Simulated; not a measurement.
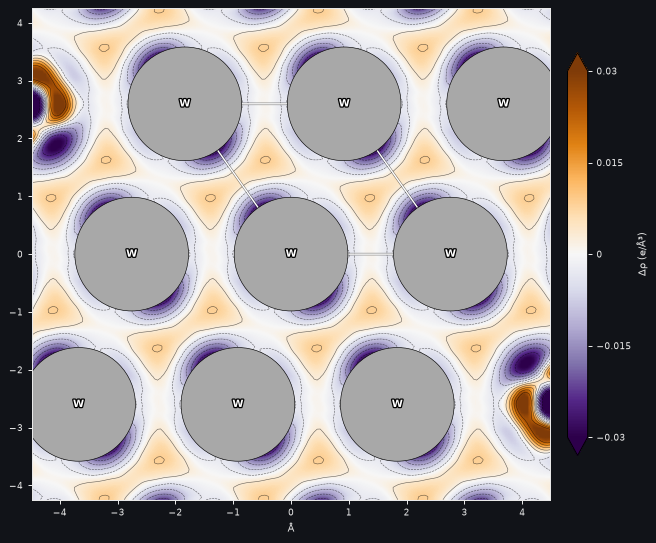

W. Difference of the valence pseudo-densities of two functionals at the same geometry, on the (11̄0) plane of the calculation cell: one of LDA and r2SCAN less the other.

Space group Im-3m.

Both computed with an electronic-structure code (plane waves, PAW), on the same k-point mesh. Grey discs cover the atomic cores.

**Which was subtracted from which, and what does the map show?**

It is r2SCAN less LDA. Against LDA, r2SCAN gives less density around W (−0.007 e/Å³ on average at 1.1 Å from the nucleus).

Time and hardware: of two timed runs behind this, the shorter took 11 s of wall time and the longer 15 s, on one thread of Intel Xeon 6975P-C (Granite Rapids). The hosts were shared with other jobs. The program was a development build.
